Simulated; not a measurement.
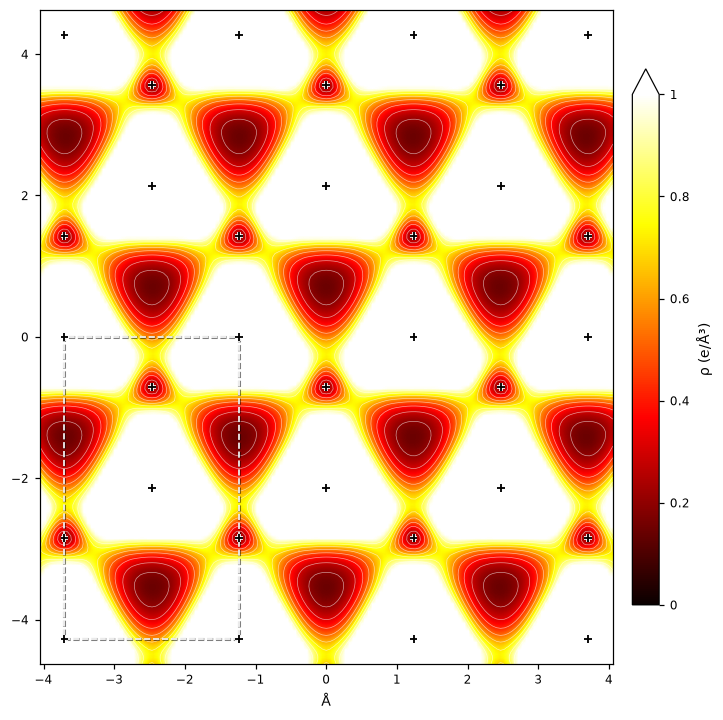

The valence charge density (pseudo) on a plane through atoms (crosses mark nuclei in the plane).

Level of theory: Kohn-Sham DFT of a periodic cell, r2SCAN, built-in PAW.

Candidates:
A. CaH$_{2}$O$_{2}$, a = 3.59 Å, b = 3.59 Å, c = 4.91 Å, α = 90.00°, β = 90.00°, γ = 120.00°. Space group P-3m1; not relaxed (largest force 0.4 eV/Å).
B. BN, a = 2.47 Å, b = 6.90 Å, c = 4.27 Å, α = 90.00°, β = 90.00°, γ = 90.00°. Space group Fmm2; a cell that goes back to a database of computed crystals (as listed there, or changed since), not necessarily the ambient phase; computed pressure about 10 GPa in this cell.
C. MgSe, a = 6.05 Å, b = 6.05 Å, c = 6.05 Å, α = 90.00°, β = 90.00°, γ = 90.00°. Space group F-43m; a cell that goes back to a database of computed crystals (as listed there, or changed since), not necessarily the ambient phase; computed pressure about −2 GPa in this cell.

Question: Which candidate gave the map?

Answer: Candidate B: BN on the (010) plane of the conventional cell, which holds N and B. B–N (1.43 Å): ρ at the midpoint is about 1.9 e/Å³.

Wall times: r2SCAN single point (2 runs, 2 atoms), 5.2 to 8.4 s each; r2SCAN band structure (5 atoms), 12 s. They ran on 2 threads of Intel Xeon at 2.7 GHz. Each time covers all that its run computed. The hosts were shared, so the times are rough. The program was a development build.
